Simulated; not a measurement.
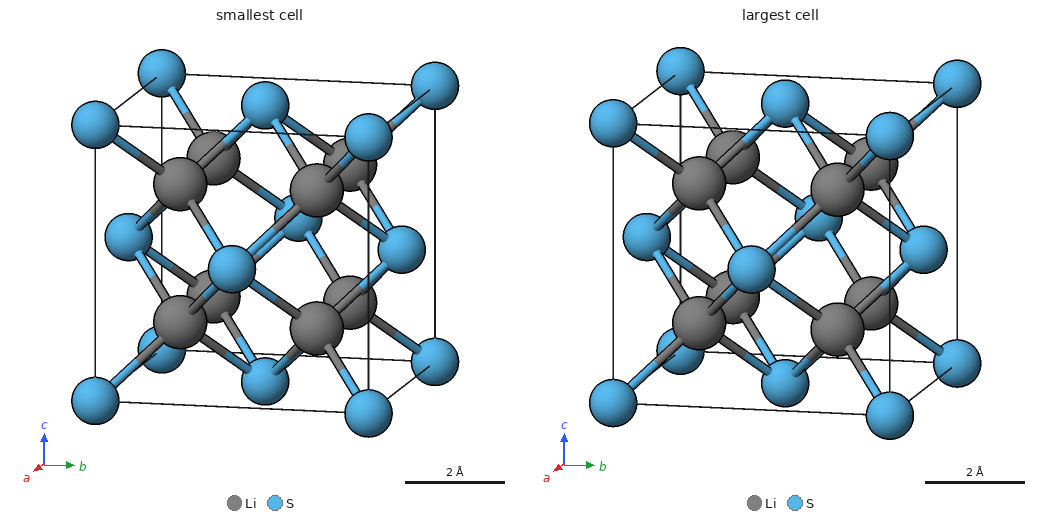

Li₂S, antifluorite, space group Fm-3m (No. 225), relaxed (cell and atoms, zero pressure) with four functionals; the smallest and the largest of the relaxed conventional cells are drawn to one scale (sticks follow a distance rule). The start was a structure as deposited in the Crystallography Open Database.

Alike in all runs: unnamed code; potentials built-in PAW; cutoff 420 eV; k mesh 8 × 8 × 8 on the run's cell of 3 atoms; occupations fermi-dirac, width 0.05 eV; no spin polarisation; no spin-orbit coupling.

| level | volume (Å³/atom) | a (Å) | gap (eV) |
| --- | --- | --- | --- |
| BLYP | 15.93 | 5.761 | 3.65 |
| revPBE | ? | ? | ? |
| RPBE | 16.10 | 5.781 | 3.58 |
| PBE | 15.48 | 5.706 | 3.39 |

Fill in the row of revPBE.

Answer. Volume 16.04 Å³/atom; a 5.773 Å; gap 3.54 eV. That is between BLYP and RPBE in volume.

Order the levels by the relaxed volume, smallest first.

Answer. PBE (15.48 Å³/atom), BLYP (15.93 Å³/atom), revPBE (16.04 Å³/atom), RPBE (16.10 Å³/atom). Rows within a few tenths of a per cent can't be told apart.

Gaps are the least found on the k-mesh, which can miss the band edges.

Caveat: the plane-wave basis is chosen anew once the cell has moved, so the energies of steps on either side of that aren't comparable; semilocal functionals give gaps below the measured ones.

Wall-clock times with 3 atoms in the input: BLYP cell relaxation, 3.6 s; PBE cell relaxation, 3.6 s; revPBE cell relaxation, 4.2 s; RPBE cell relaxation, 4.9 s. They ran on one thread of Intel Xeon at 2.3 GHz. The times give a sense of scale, and aren't a controlled comparison. The hosts were shared, so the times are rough. The program was a development build.
